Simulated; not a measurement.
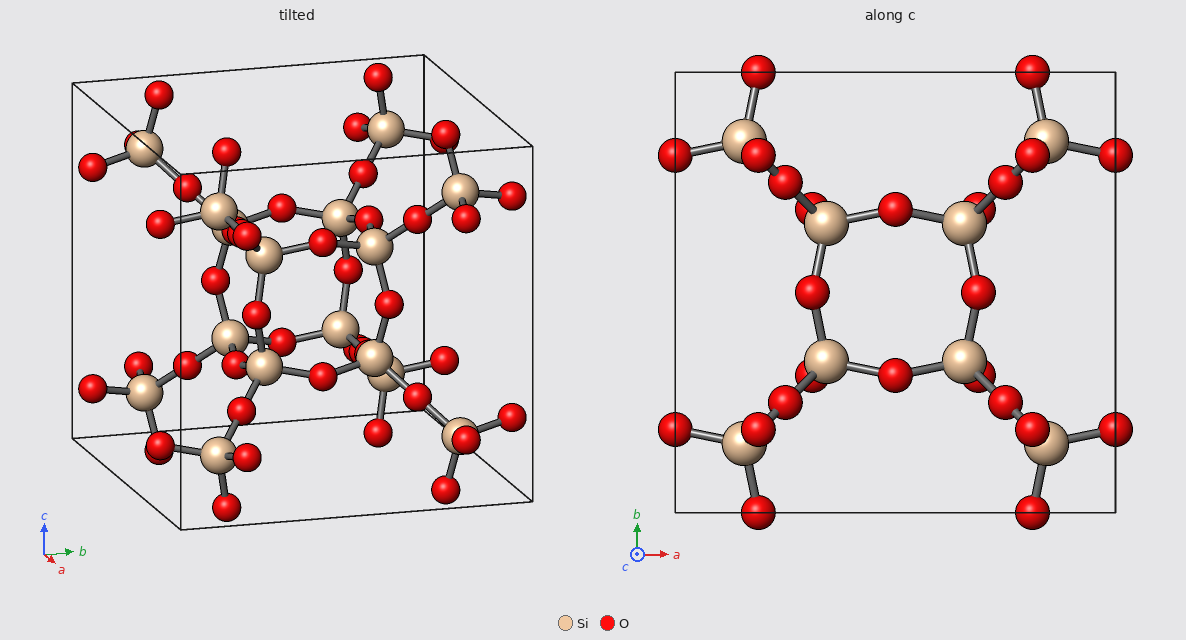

A ball-and-stick rendering, viewed slightly off an axis and along the c axis. The wireframe shows the conventional unit cell.

Describe the arrangement of the atoms.

The solid is SiO₂. Space group: Im-3m (No. 229). Lattice: body-centred cubic. The cell holds 48 atoms (16 Si, 32 O), Z = 16. The Si atoms are each bonded to four O in a tetrahedral arrangement. About every O there are two Si. The bonds build a three-dimensional framework.

The model was built from a structure listed in the Materials Project. The atoms were relaxed in a fixed cell with DFT LDA, scalar-relativistic, plane waves, PAW.

The LDA relaxation behind this (24 atoms in its input) took 21 s of wall time on 4 threads of virtual AMD Turin (Zen 5), with a peak memory of 1.3 GiB. The host was shared, so the time is rough. The program was a development build.
